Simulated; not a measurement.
Band-structure calculation, with input and output: CuO (part 2 of 3)

CuO (Cccm, 4 atoms in the cell); DFT r2SCAN, scalar-relativistic, plane waves, PAW, spin-polarised; cutoff 500 eV, 14×14×8 k-mesh, Gaussian smearing of 0.1 eV, collinear spins. The structure derives from a Materials Project entry.

Geometry of the input (Å; fractional positions):
```
2.0821  -2.0879  0.0000
2.0821  2.0879  0.0000
0.0000  0.0000  5.1513
Cu -0.0000  0.5000  0.0000
Cu 0.5000  -0.0000  0.5000
O  0.5000  0.5000  0.2500
O  0.5000  0.5000  0.7500
```

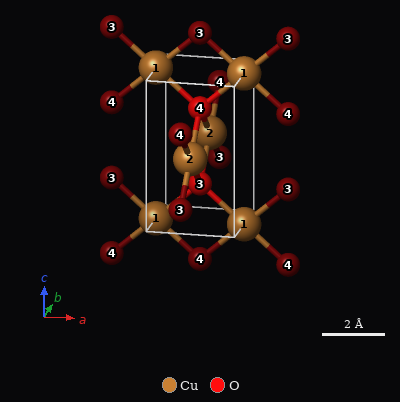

**Figure 1.** The structure (ball-and-stick view of the cell of the calculation, seen slightly off an axis; neighbours outside the cell are drawn fainter; atoms are numbered from 1 in the order of the input).

### What the program printed, continued
```
SCF iter   1: F=—  HF=-14396.353822 eV  |F-HF|=—  |Δ(HF+E_count)|=         —  Δρ=8.36e-2 (↑6.22e-2 ↓8.36e-2)  dr2=4.50e-1  dr2_τ=3.45e-2  dr2_m=1.92e0  M=0.755 μB ∫|m|=0.828 μB  β_m=0.30  ethr=8.95e-4  ⟨swp⟩=1.3  Hψ=96012  notcnv=0
preconditioner: auto → Kerker (q_TF=auto, 2.779 Å⁻¹)  [metal: Δε(μ)=0.006 eV  Ē_g=16.271 eV  σ=0.100 eV  W_gap=0.03  n_scr=16 (ndim 8)  ℏωp=32.4 eV  f_vac=0.009  D(μ)=2.26/eV (n_scr^D=20)]
spin=Collinear: Kerker preconditioning applied to the charge; magnetization (m = ρ↑ − ρ↓) channel mixes plain (no charge-response kernel on spin).
SCF iter   2: F=—  HF=-14396.752784 eV  |F-HF|=—  |Δ(HF+E_count)|=   3.99e-1  Δρ=5.26e-2 (↑5.26e-2 ↓4.50e-2)  dr2=2.24e-1  dr2_τ=1.15e-2  dr2_m=8.05e-1  M=0.864 μB ∫|m|=0.928 μB  β_m=0.30  ethr=8.95e-4  ⟨swp⟩=2.4  Hψ=30195  notcnv=0  κ⁻¹=1.0e0(r=1)
SCF iter   3: F=—  HF=-14396.979742 eV  |F-HF|=—  |Δ(HF+E_count)|=   2.27e-1  Δρ=3.80e-2 (↑3.80e-2 ↓3.25e-2)  dr2=1.56e-1  dr2_τ=6.40e-3  dr2_m=3.97e-1  M=0.897 μB ∫|m|=0.962 μB  β_m=0.30  ethr=4.47e-4  ⟨swp⟩=2.0  Hψ=26915  notcnv=0  defer=311  κ⁻¹=1.7e-2(r=2)
SCF iter   4: F=—  HF=-14397.226061 eV  |F-HF|=—  |Δ(HF+E_count)|=   2.46e-1  Δρ=2.35e-2 (↑2.35e-2 ↓1.40e-2)  dr2=4.06e-2  dr2_τ=1.92e-3  dr2_m=1.42e-1  M=0.998 μB ∫|m|=1.067 μB  β_m=0.30  ethr=3.12e-4  ⟨swp⟩=2.0  Hψ=31531  notcnv=0  defer=311  κ⁻¹=1.1e-3(r=3)
SCF iter   5: F=—  HF=-14397.251762 eV  |F-HF|=—  |Δ(HF+E_count)|=   2.57e-2  Δρ=1.58e-2 (↑1.58e-2 ↓1.03e-2)  dr2=1.87e-2  dr2_τ=1.03e-3  dr2_m=6.75e-2  M=1.044 μB ∫|m|=1.114 μB  β_m=1.00  ethr=8.12e-5  ⟨swp⟩=1.5  Hψ=22262  notcnv=0  defer=1304  κ⁻¹=4.6e-4(r=4)
SCF iter   6: F=—  HF=-14397.262296 eV  |F-HF|=—  |Δ(HF+E_count)|=   1.05e-2  Δρ=5.85e-3 (↑4.21e-3 ↓5.85e-3)  dr2=2.15e-2  dr2_τ=4.71e-4  dr2_m=3.00e-3  M=1.083 μB ∫|m|=1.178 μB  β_m=0.30  ethr=3.74e-5  ⟨swp⟩=2.0  Hψ=38073  notcnv=0  defer=1846  κ⁻¹=3.0e-5(r=5)
SCF iter   7: F=—  HF=-14397.278341 eV  |F-HF|=—  |Δ(HF+E_count)|=   1.60e-2  Δρ=4.98e-3 (↑4.98e-3 ↓3.60e-3)  dr2=8.05e-4  dr2_τ=2.40e-4  dr2_m=7.42e-3  M=1.155 μB ∫|m|=1.247 μB  β_m=1.00  ethr=3.74e-5  ⟨swp⟩=1.6  Hψ=22626  notcnv=0  defer=1914  κ⁻¹=8.7e-6(r=6)
SCF iter   8: F=—  HF=-14397.290423 eV  |F-HF|=—  |Δ(HF+E_count)|=   1.21e-2  Δρ=4.47e-3 (↑4.47e-3 ↓3.75e-3)  dr2=1.52e-3  dr2_τ=2.04e-4  dr2_m=6.56e-3  M=1.248 μB ∫|m|=1.345 μB  β_m=1.00  ethr=1.61e-6  ⟨swp⟩=2.0  Hψ=33058  notcnv=0  defer=1915  κ⁻¹=2.2e-6(r=7)
SCF iter   9: F=—  HF=-14397.297060 eV  |F-HF|=—  |Δ(HF+E_count)|=   6.64e-3  Δρ=4.28e-3 (↑4.28e-3 ↓3.60e-3)  dr2=1.44e-3  dr2_τ=1.55e-4  dr2_m=6.03e-3  M=1.338 μB ∫|m|=1.438 μB  β_m=1.00  ethr=1.61e-6  ⟨swp⟩=2.0  Hψ=34049  notcnv=0  defer=1915  κ⁻¹=6.0e-7(r=8)
SCF iter  10: F=—  HF=-14397.302551 eV  |F-HF|=—  |Δ(HF+E_count)|=   5.49e-3  Δρ=4.35e-3 (↑4.35e-3 ↓4.15e-3)  dr2=2.04e-3  dr2_τ=1.55e-4  dr2_m=6.91e-3  M=1.434 μB ∫|m|=1.536 μB  β_m=1.00  ethr=1.61e-6  ⟨swp⟩=2.0  Hψ=32911  notcnv=0  defer=1915  κ⁻¹=4.2e-7(r=8)
SCF iter  11: F=—  HF=-14397.309996 eV  |F-HF|=—  |Δ(HF+E_count)|=   7.44e-3  Δρ=7.38e-3 (↑4.84e-3 ↓7.38e-3)  dr2=1.82e-2  dr2_τ=2.67e-4  dr2_m=1.10e-2  M=1.547 μB ∫|m|=1.653 μB  β_m=1.00  ethr=1.61e-6  ⟨swp⟩=2.0  Hψ=31920  notcnv=0  defer=1915  κ⁻¹=5.4e-7(r=8)
SCF iter  12: F=—  HF=-14397.311138 eV  |F-HF|=—  |Δ(HF+E_count)|=   1.14e-3  Δρ=2.91e-3 (↑2.27e-3 ↓2.91e-3)  dr2=6.12e-3  dr2_τ=2.49e-4  dr2_m=9.43e-4  M=1.578 μB ∫|m|=1.691 μB  β_m=1.00  ethr=1.61e-6  ⟨swp⟩=2.4  Hψ=37112  notcnv=0  defer=1914  κ⁻¹=5.3e-7(r=8)
SCF iter  13: F=—  HF=-14397.328594 eV  |F-HF|=—  |Δ(HF+E_count)|=   1.75e-2  Δρ=3.90e-3 (↑3.90e-3 ↓2.30e-3)  dr2=2.89e-3  dr2_τ=7.16e-5  dr2_m=3.35e-3  M=1.639 μB ∫|m|=1.759 μB  β_m=1.00  ethr=1.61e-6  ⟨swp⟩=2.0  Hψ=36458  notcnv=0  defer=1917  κ⁻¹=6.5e-7(r=8)
SCF iter  14: F=—  HF=-14397.336297 eV  |F-HF|=—  |Δ(HF+E_count)|=   7.70e-3  Δρ=3.39e-3 (↑3.39e-3 ↓2.36e-3)  dr2=6.75e-3  dr2_τ=6.51e-5  dr2_m=1.66e-3  M=1.683 μB ∫|m|=1.809 μB  β_m=1.00  ethr=1.61e-6  ⟨swp⟩=2.0  Hψ=27716  notcnv=0  defer=1917  κ⁻¹=8.6e-7(r=8)
SCF iter  15: F=—  HF=-14397.343830 eV  |F-HF|=—  |Δ(HF+E_count)|=   7.53e-3  Δρ=3.09e-3 (↑3.09e-3 ↓2.15e-3)  dr2=2.33e-3  dr2_τ=4.35e-5  dr2_m=2.28e-3  M=1.729 μB ∫|m|=1.861 μB  β_m=1.00  ethr=1.61e-6  ⟨swp⟩=2.1  Hψ=27387  notcnv=0  defer=1917  κ⁻¹=6.1e-7(r=8)
SCF iter  16: F=—  HF=-14397.349260 eV  |F-HF|=—  |Δ(HF+E_count)|=   5.43e-3  Δρ=2.37e-3 (↑2.37e-3 ↓1.65e-3)  dr2=1.63e-3  dr2_τ=2.47e-5  dr2_m=1.27e-3  M=1.763 μB ∫|m|=1.902 μB  β_m=1.20  ethr=1.61e-6  ⟨swp⟩=2.0  Hψ=26221  notcnv=0  defer=1917
Mixer restart at iter 16: flushing history
spin-set hold released at iteration 16 (site moments' squared step at or under half its running peak, from the soft ceiling on): the magnetisation degrees of freedom join the quasi-Newton model from the next iteration; the mixer history was flushed
SCF iter  17: F=—  HF=-14397.353533 eV  |F-HF|=—  |Δ(HF+E_count)|=   4.27e-3  Δρ=2.08e-3 (↑1.28e-3 ↓2.08e-3)  dr2=2.81e-4  dr2_τ=2.66e-5  dr2_m=1.08e-3  M=1.798 μB ∫|m|=1.944 μB  β_m=1.20  ethr=1.61e-6  ⟨swp⟩=2.1  Hψ=26500  notcnv=0  defer=1917  κ⁻¹=1.0e0(r=1)
SCF iter  18: F=—  HF=-14397.356680 eV  |F-HF|=—  |Δ(HF+E_count)|=   3.15e-3  Δρ=1.53e-3 (↑8.53e-4 ↓1.53e-3)  dr2=4.14e-4  dr2_τ=1.10e-5  dr2_m=4.63e-4  M=1.815 μB ∫|m|=1.965 μB  β_m=1.20  ethr=5.62e-7  ⟨swp⟩=2.0  Hψ=26721  notcnv=0  defer=1919  κ⁻¹=5.2e-2(r=2)
SCF iter  19: F=—  HF=-14397.366215 eV  |F-HF|=—  |Δ(HF+E_count)|=   9.53e-3  Δρ=1.43e-3 (↑6.95e-4 ↓1.43e-3)  dr2=4.86e-4  dr2_τ=5.18e-6  dr2_m=3.55e-4  M=1.843 μB ∫|m|=2.000 μB  β_m=1.20  ethr=5.62e-7  ⟨swp⟩=2.0  Hψ=32435  notcnv=0  defer=1919  κ⁻¹=6.4e-3(r=3)
SCF iter  20: F=—  HF=-14397.368882 eV  |F-HF|=—  |Δ(HF+E_count)|=   2.67e-3  Δρ=1.28e-3 (↑5.81e-4 ↓1.28e-3)  dr2=4.56e-4  dr2_τ=3.79e-6  dr2_m=2.56e-4  M=1.851 μB ∫|m|=2.012 μB  β_m=1.20  ethr=5.62e-7  ⟨swp⟩=2.0  Hψ=28080  notcnv=0  defer=1919  κ⁻¹=5.5e-4(r=4)
SCF iter  21: F=—  HF=-14397.371649 eV  |F-HF|=—  |Δ(HF+E_count)|=   2.77e-3  Δρ=1.09e-3 (↑5.59e-4 ↓1.09e-3)  dr2=2.13e-4  dr2_τ=3.47e-6  dr2_m=2.37e-4  M=1.859 μB ∫|m|=2.023 μB  β_m=1.20  ethr=5.62e-7  ⟨swp⟩=2.0  Hψ=32015  notcnv=0  defer=1919  κ⁻¹=3.1e-4(r=5)
SCF iter  22: F=—  HF=-14397.375833 eV  |F-HF|=—  |Δ(HF+E_count)|=   4.18e-3  Δρ=2.80e-4 (↑2.02e-4 ↓2.80e-4)  dr2=1.94e-5  dr2_τ=4.15e-7  dr2_m=1.47e-5  M=1.887 μB ∫|m|=2.064 μB  β_m=1.20  ethr=4.27e-7  ⟨swp⟩=2.0  Hψ=32343  notcnv=0  defer=1919  κ⁻¹=2.4e-4(r=6)
SCF iter  23: F=—  HF=-14397.375750 eV  |F-HF|=—  |Δ(HF+E_count)|=   8.28e-5  Δρ=1.72e-4 (↑1.72e-4 ↓6.81e-5)  dr2=7.43e-6  dr2_τ=1.22e-7  dr2_m=3.05e-6  M=1.883 μB ∫|m|=2.058 μB  β_m=1.20  ethr=3.89e-8  ⟨swp⟩=2.0  Hψ=30745  notcnv=0  defer=1919  κ⁻¹=4.1e-5(r=7)
SCF iter  24: F=—  HF=-14397.375897 eV  |F-HF|=—  |Δ(HF+E_count)|=   1.47e-4  Δρ=1.01e-4 (↑1.01e-4 ↓9.16e-5)  dr2=7.64e-6  dr2_τ=5.12e-8  dr2_m=1.09e-7  M=1.886 μB ∫|m|=2.063 μB  β_m=1.20  ethr=1.49e-8  ⟨swp⟩=2.0  Hψ=32287  notcnv=0  defer=1919  κ⁻¹=3.2e-5(r=8)
SCF iter  25: F=—  HF=-14397.375931 eV  |F-HF|=—  |Δ(HF+E_count)|=   3.42e-5  Δρ=7.38e-5 (↑7.38e-5 ↓5.35e-5)  dr2=6.34e-7  dr2_τ=3.94e-8  dr2_m=1.55e-6  M=1.889 μB ∫|m|=2.067 μB  β_m=1.20  ethr=1.49e-8  ⟨swp⟩=2.0  Hψ=32278  notcnv=0  defer=1919  κ⁻¹=3.5e-5(r=8)
SCF iter  26: F=—  HF=-14397.375934 eV  |F-HF|=—  |Δ(HF+E_count)|=   2.99e-6  Δρ=4.72e-5 (↑2.87e-5 ↓4.72e-5)  dr2=2.84e-7  dr2_τ=1.16e-8  dr2_m=4.90e-7  M=1.889 μB ∫|m|=2.067 μB  β_m=1.20  ethr=1.27e-9  ⟨swp⟩=2.3  Hψ=31073  notcnv=0  defer=1919  κ⁻¹=3.5e-5(r=8)
SCF iter  27: F=—  HF=-14397.375934 eV  |F-HF|=—  |Δ(HF+E_count)|=   3.38e-7  Δρ=1.87e-5 (↑1.87e-5 ↓1.07e-5)  dr2=9.89e-8  dr2_τ=3.01e-9  dr2_m=5.27e-8  M=1.888 μB ∫|m|=2.066 μB  β_m=1.20  ethr=2.00e-10  ⟨swp⟩=9.4  Hψ=140147  notcnv=0  κ⁻¹=1.1e-5(r=8)
SCF iter  28: F=—  HF=-14397.375935 eV  |F-HF|=—  |Δ(HF+E_count)|=   1.84e-6  Δρ=7.13e-6 (↑7.13e-6 ↓6.30e-6)  dr2=3.25e-8  dr2_τ=7.47e-10  dr2_m=5.96e-9  M=1.888 μB ∫|m|=2.067 μB  β_m=1.20  ethr=1.98e-10  ⟨swp⟩=7.7  Hψ=108616  notcnv=0  κ⁻¹=8.5e-6(r=8)
SCF iter  29: F=—  HF=-14397.375935 eV  |F-HF|=—  |Δ(HF+E_count)|=   3.38e-7  Δρ=8.19e-6 (↑4.42e-6 ↓8.19e-6)  dr2=1.51e-8  dr2_τ=1.91e-10  dr2_m=9.18e-9  M=1.889 μB ∫|m|=2.067 μB  β_m=1.20  ethr=6.49e-11  ⟨swp⟩=8.0  Hψ=119351  notcnv=0  κ⁻¹=2.7e-6(r=8)
SCF iter  30: F=—  HF=-14397.375936 eV  |F-HF|=—  |Δ(HF+E_count)|=   5.41e-7  Δρ=3.60e-6 (↑2.22e-6 ↓3.60e-6)  dr2=2.44e-9  dr2_τ=4.31e-11  dr2_m=2.08e-9  M=1.889 μB ∫|m|=2.067 μB  β_m=1.20  ethr=3.03e-11  ⟨swp⟩=6.4  Hψ=91235  notcnv=0  κ⁻¹=1.5e-5(r=8)
SCF iter  31: F=-14397.375936 eV  HF=-14397.375936 eV  |F-HF|=3.03e-9  |Δ(HF+E_count)|=   2.12e-7  Δρ=1.16e-6 (↑6.42e-7 ↓1.16e-6)  dr2=3.89e-10  dr2_τ=5.68e-12  dr2_m=1.07e-10  M=1.889 μB ∫|m|=2.067 μB  ethr=4.88e-12  ⟨swp⟩=6.9  Hψ=99126  notcnv=0
SCF 1 converged in 31 iterations: F = -14397.375936 eV  dr2 = 3.89e-10
  greatest PAW one-centre occupation: 1.000 electrons in one spin orbital (limit 2), on the Cu atom at site 0 (counted from 0), in its partial waves of l = 0
```

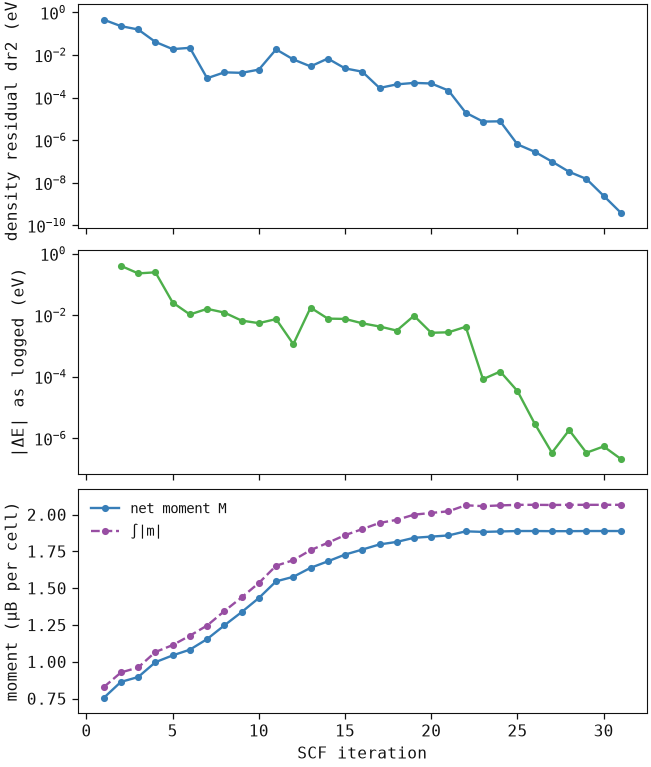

**Figure 2.** Convergence of the self-consistent field: density residual dr2, size of the energy change and magnetic moment against the SCF iteration. The residual falls unevenly and jumps up by a factor of two or more 2 times on the way down. The net moment goes from 0.8 to 1.9 μB per cell.

```
this state was not tested for a lower state beside it, because the mixer in use, unlike msr1, does not test its closes by its own steps (another_mixer; see scf.mixing.algorithm and scf.lower_state_search)
NSCF: frozen V_eff on 158 k-points
NSCF: frozen V_eff on 847 k-points
SCF converged after 31 iterations
Magnetization: 1.8886 μB (25.9443 up, 24.0557 down)
Absolute magnetization: 2.0486 μB (∫|ρ↑−ρ↓|, with the PAW one-centre terms)
Spin contamination: 0.0092 ħ² per cell (⟨S²⟩ above its minimum at these occupations)
Per-site moments (μB) at R_I (Å): [(0.6242627318969486, 0.807508294052237), (0.624262731896949, 0.807508294052237), (0.3305894406797165, 0.807508294052237), (0.33058944067971663, 0.807508294052237)]
Free energy (F): -14397.375936 eV
Harris-Foulkes:  -14397.375936 eV  (|F-HF|=3.03e-9)
Internal energy: -14397.373050 eV  (E = F + TS)
E sigma→0 (E₀):  -14397.374493 eV
Entropy (-TS):   -0.002886 eV (-0.722 meV/atom)
Fermi energy:    10.386338 eV
--- Per-component energies (eV) ---
  E_band       = -1007.547404
  E_kinetic    = 941.333369
  E_local      = -10200.658089  (includes V_loc(G=0)·N_el)
  E_nonlocal   = 880.069565
  E_hartree    = 4416.460638
  E_xc         = -311.080888
  E_vxc        = -454.709615  (∫ρ·V_xc dr)
  E_paw        = -3666.810897  (= ΣΔE_a)
  E_vpaw       = -1036.911292  (= ΣTr[D̂ρ^β])
  E_aug_tail   = 0.002459  (compensation charges beyond the density's cutoff)
  E_vtau       = 30.406633  (kinetic-family band-sum trace: ∫τ·v_τ [+ j·A + Jᵃ·Aᵃ] dr)
  E_ewald      = -6456.023110
  E_core_change = -0.666098  (= ΣΔE_core)
  E_smearing   = -0.002886  (= −TS)
  E_closure    = 0.000000  (closes the sum)
  Σ components = -14397.375936   (vs F -14397.375936, Δ=0.00e0)
--- Forces (eV/Å), atoms counted from 1 ---
  atom   1  Cu     0.00000000     0.00000000    -0.00000000
  atom   2  Cu     0.00000000     0.00000000     0.00000000
  atom   3  O      0.00000000     0.00000000    -0.00000000
  atom   4  O     -0.00000000     0.00000000     0.00000000
  max |Σ_I F_I| component: 8.20e-29 eV/Å
--- Stress (GPa, compression-positive) ---
       -6.102076       0.000000       0.000000
        0.000000      -6.153646      -0.000000
        0.000000      -0.000000      -4.006696
  P = ⅓ Tr σ = -5.4208 GPa (-54.208 kbar)
--- Band table (eV; the first three rows and the last of 570) ---
  k-point 0 ↑: bands = ["-107.0585", "-107.0582", "-63.1630", "-63.1630", "-63.1399", "-63.1349", "-62.2536", "-62.2536", "-10.4918", "-9.2397", "2.0951", "4.1479", "4.1533", "6.2204", "6.5442", "6.7361", "6.7369", "6.8226", "7.2141", "7.2161", "7.3375", "7.4214", "7.7345", "7.9431", "10.2971", "10.3036", "11.9039", "16.9093", "17.9739", "24.0255", "25.4358", "25.4391", "25.8151", "26.8503", "26.8736"]
```

Cost: the r2SCAN single point behind this (4 atoms in its input) took 10 min of wall time on one thread of Arm Neoverse V1, with a peak memory of 1.6 GiB. Command: `dft run input.yaml --threads 1 --pin off --max-ram 2560MiB --backend cpu --events-out ev --progress --plain --runs-dir out`. The host was shared, and the program was a development build.
